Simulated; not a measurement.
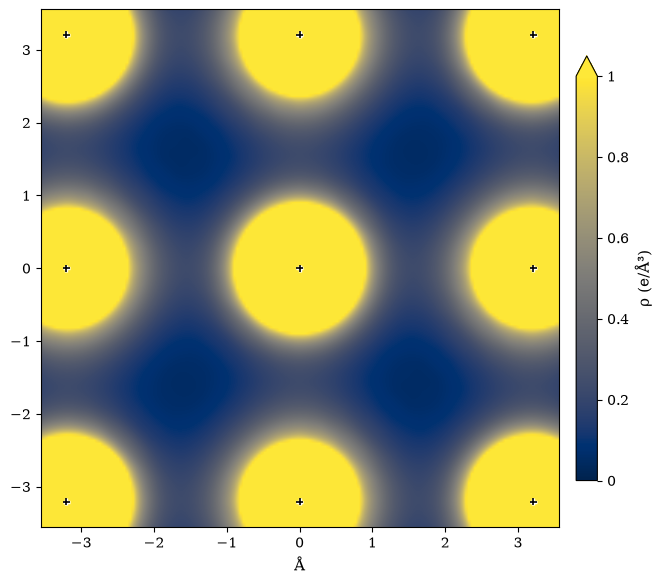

The valence pseudo-density on a plane through atoms (crosses mark nuclei in the plane).

Level of theory: Kohn-Sham DFT of a periodic cell, PBE0, built-in PAW.

Candidates:
A. BN, a = 2.50 Å, b = 2.50 Å, c = 10.12 Å, α = 90.00°, β = 90.00°, γ = 120.00°. Space group R3m; a cell that goes back to a database of computed crystals (as listed there, or changed since), not necessarily the ambient phase.
B. BiTe, a = 6.41 Å, b = 6.41 Å, c = 6.41 Å, α = 90.00°, β = 90.00°, γ = 90.00°. Space group Fm-3m.

> Which candidate gave the map?

Candidate B: BiTe on the (010) plane of the conventional cell, which holds Bi and Te. Bi–Te (3.21 Å): the density is about 0.23 e/Å³ at the midpoint.

Time and hardware: of two timed runs behind this (inputs of 2 atoms), the shorter needed 41 s of wall time and the longer 57 s, on 2 threads of Arm Neoverse V2. The hosts were shared, so the times are rough. The program was a development build.
